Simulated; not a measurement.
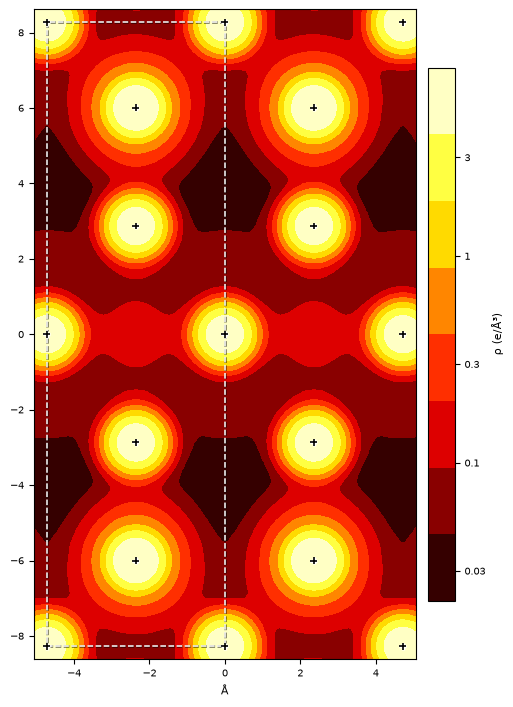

The valence pseudo-density on a plane through atoms (crosses mark nuclei in the plane).

Level of theory: DFT r2SCAN, scalar-relativistic, plane waves, PAW.

Candidates:
A. Ca2Bi, a = 4.72 Å, b = 4.72 Å, c = 16.54 Å, α = 90.00°, β = 90.00°, γ = 90.00°. Space group I4/mmm; computed pressure about 3 GPa in this cell.
B. CoGe, a = 2.79 Å, b = 2.79 Å, c = 11.14 Å, α = 90.00°, β = 90.00°, γ = 120.00°. Space group R-3m; started from the CuPt (L1_1) prototype, which need not be the ambient phase; spin-polarised.

Which system is this?

Candidate A: Ca2Bi on the (100) plane of the conventional cell, which holds Ca and Bi. Ca–Bi (3.13 Å): ρ at the midpoint is about 0.19 e/Å³, with its minimum of 0.16 e/Å³ about 1.3 Å from Ca. Ca–Bi (3.27 Å): ρ at the midpoint is about 0.16 e/Å³, with its minimum of 0.13 e/Å³ about 1.4 Å from Ca.

Timing: of two timed runs behind this (inputs of 2 to 6 atoms), the shorter took 5.8 min of wall time and the longer 22 min, on one thread of Arm Neoverse V2 or Intel Xeon Platinum 8488C (Sapphire Rapids). The hosts were shared with other jobs. The program was a development build.
